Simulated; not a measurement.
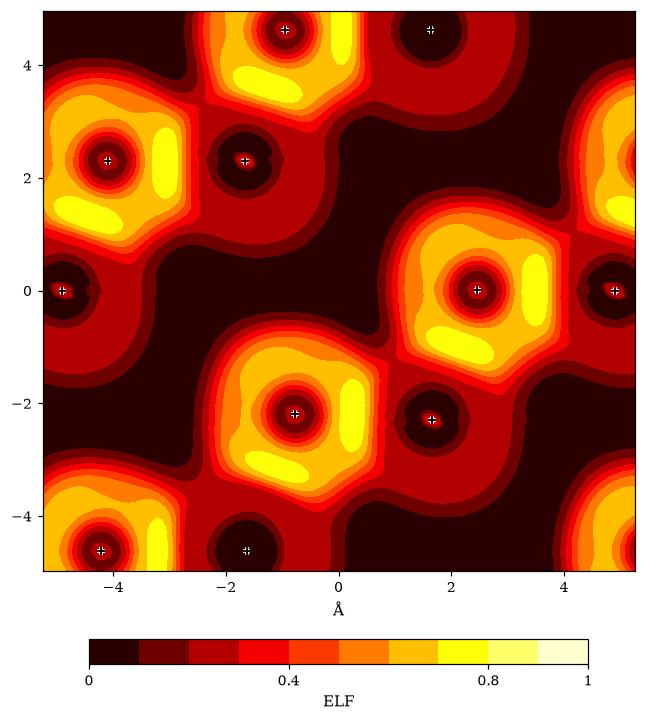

The ELF on a plane through atoms (crosses mark nuclei in the plane).

All numbers below come from an electronic-structure code, DFT PBEsol, scalar-relativistic, plane waves, PAW.

Candidates:
A. Hf$_{8}$O$_{15}$ (cell with a defect), a = 6.69 Å, b = 7.26 Å, c = 7.26 Å, α = 90.91°, β = 116.23°, γ = 116.23°. The program warned that a starting moment wasn't kept; spin-polarised, but the moments vanished.
B. Si$_{15}$BiC$_{16}$ (cell with a defect), a = 7.55 Å, b = 7.55 Å, c = 7.55 Å, α = 109.47°, β = 109.47°, γ = 109.47°. Spin-polarised.
C. InGa$_{15}$As$_{16}$ (cell with a defect), a = 9.80 Å, b = 9.80 Å, c = 9.80 Å, α = 109.47°, β = 109.47°, γ = 109.47°. 

### Which candidate gave the map?

Candidate C: InGa$_{15}$As$_{16}$ on the (11̄0) plane of the calculation cell, which holds In, Ga and As. Ga–As (2.44 Å): the ELF peaks at about 0.80 between the atoms: localised, covalent bonding. In–As (2.58 Å): the ELF peaks at about 0.75 between the atoms.

Cost: 3 timed runs behind this (PBEsol relaxation; inputs of 23 to 32 atoms) took 16 to 51 s of wall time each, on 8 threads of Arm Neoverse V1 or Arm Neoverse V2. The hosts were shared with other jobs. The program was a development build.
